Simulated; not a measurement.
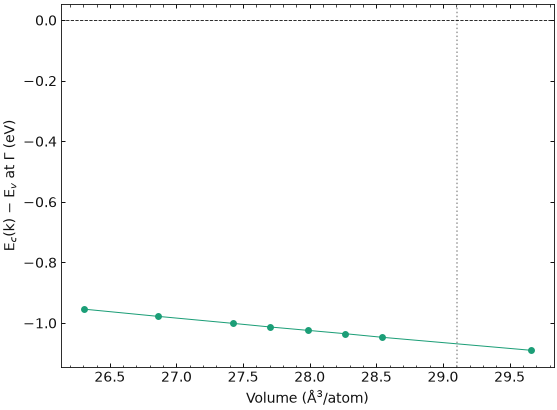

Lowest conduction level at Γ, counted from the valence-band top at Γ. A negative value at Γ means that the s-like level, then filled, lies under the p-like triplet: the bands are inverted and there is no gap. One run is left out (dotted line).

System: zincblende HgSe, space group F-43m (No. 216), 2 atoms in the primitive cell. The cell is scaled uniformly. Level of theory: PBEsol, built-in PAW set, no spin polarisation, no spin-orbit coupling, 8×8×8 k mesh, 420 eV cutoff, Fermi-Dirac smearing of 0.01 eV.

```
       volume  Γ (eV)  pressure (GPa)
26.30 Å³/atom   −0.95             6.0
26.86 Å³/atom   −0.98             4.4
27.42 Å³/atom   −1.00             2.9
27.70 Å³/atom   −1.01             2.3
27.98 Å³/atom   −1.02             1.7
28.26 Å³/atom   −1.04             1.1
28.54 Å³/atom   −1.05             0.5
29.66 Å³/atom   −1.09            −1.4
```

Q: Estimate the values at 29.10 Å³/atom.

A: A fit through the other points against the logarithm of the volume gives −1.07 eV at Γ (a straight line). The run itself gives −1.07 eV, within 0.01 eV of the estimate.

Q: What is the deformation potential dE/d ln V?

A: A straight line against ln V has a slope of −1.1 eV at Γ.

The PAW data sets were made with another functional. Spin-orbit coupling is left out, which matters for Hg and Se.

Time and hardware: 9 timed runs behind this (inputs of 2 atoms) needed 5 to 7.6 s of wall time each (median 5.6 s), on one thread of Arm Neoverse V1 (where recorded). Some hosts were shared, and the program was a development build.
